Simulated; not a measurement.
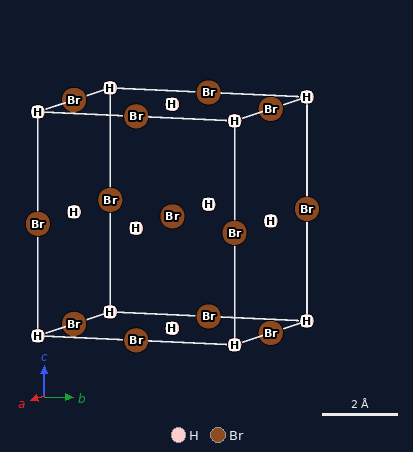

Starting structure of crystalline HBr (set up in Fmmm). The picture is a ball-and-stick view of the conventional cell (4 times the calculation's cell), seen slightly off an axis. Lengths and directions refer to the drawn axes.

Level of theory: DFT r2SCAN, scalar-relativistic, plane waves, PAW.

Input
```yaml
crystal:
  lattice:
    - [0.0, 2.82, 3.0315]
    - [2.7775, 0.0, 3.0315]
    - [2.7775, 2.82, 0.0]
  atoms:
    - { symbol: H, position: [0.0, 0.0, 0.0] }
    - { symbol: Br, position: [0.5, 0.5, 0.5] }
basis:
  ecutwfc: 500
kpoints:
  mp_grid: { grid: [12, 12, 12] }
hamiltonian:
  xc: r2scan
scf:
  occupations: { method: gaussian, width: 0.1 }
output:
  forces: true
  stress: true
  eigenvalues: true
relax:
  adjacent_minimum: "off"
  f_tol: 0.005
  max_steps: 80
  cell: { stress_tol: 0.05 }
```

What does the optimiser find from here?

Answer. Over 20 accepted moves (22 points after the start) the energy falls by 2.427 eV per cell of the calculation. All forces vanish by symmetry, so only the cell relaxes. The pressure goes from −8.01 to 0.00 GPa. At 2 points the geometry stayed and the basis and grid were re-selected for the new cell (energy shift of 8.7 meV per cell of the calculation at most each time). No atom moves by more than 0.005 Å relative to the cell. Cell: a 5.555 → 3.337 Å (−39.9 %), b 5.640 → 7.594 Å (+34.7 %), c 6.063 → 7.606 Å (+25.5 %). Volume +1.5 %. Among the contacts that change: Br2–Br2 5.555 → 3.337 Å, H1–Br2 2.777 → 1.669 Å. New near contacts form: H1–Br2 (2.78 → 1.67 Å). The space group (tolerance 0.01 Å) goes from Fmmm (No. 69) to I4/mmm (No. 139). The run took of the order of 8 core-minutes on a shared host.

Step by step:

```
step  E − E(0), meV/atom  pressure, GPa  volume, Å³/atom                      note
   0                0.00          -8.01           23.744                          
   1             -145.92          -8.06           21.164                          
   2             -273.37          -7.39           19.133                          
   3             -382.60          -6.06           17.585                          
   4             -480.64          -4.15           16.475                          
   5             -588.00          -1.87           15.622                          
   6             -723.07           0.67           14.969                          
   7             -861.84           4.44           14.421                          
   8             -982.44           6.35           14.635                          
   9            -1056.26           5.20           15.423                          
  10            -1113.16           3.63           16.469                          
  11            -1153.91           3.23           17.418                          
  12            -1181.99           2.15           18.660                          
  13            -1197.44           0.17           20.239                          
  14            -1206.56           0.11           21.639                          
  15            -1207.79           0.10           22.237                          
  16            -1207.93           0.01           22.595                          
  17            -1212.30           0.19           22.595  same geometry, new basis
  18            -1213.22           0.09           23.353                          
  19            -1213.42           0.02           23.942                          
  20            -1213.43           0.01           24.016                          
  21            -1213.43           0.00           24.096                          
  22            -1213.70           0.00           24.096  same geometry, new basis
```

The end point in the same view:

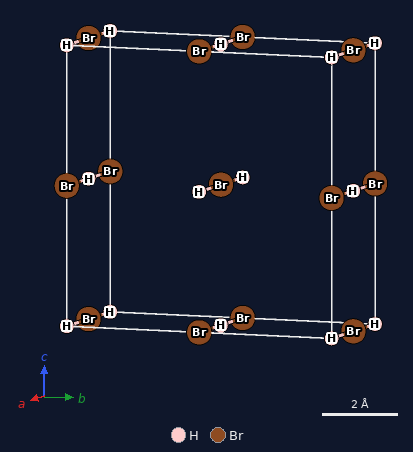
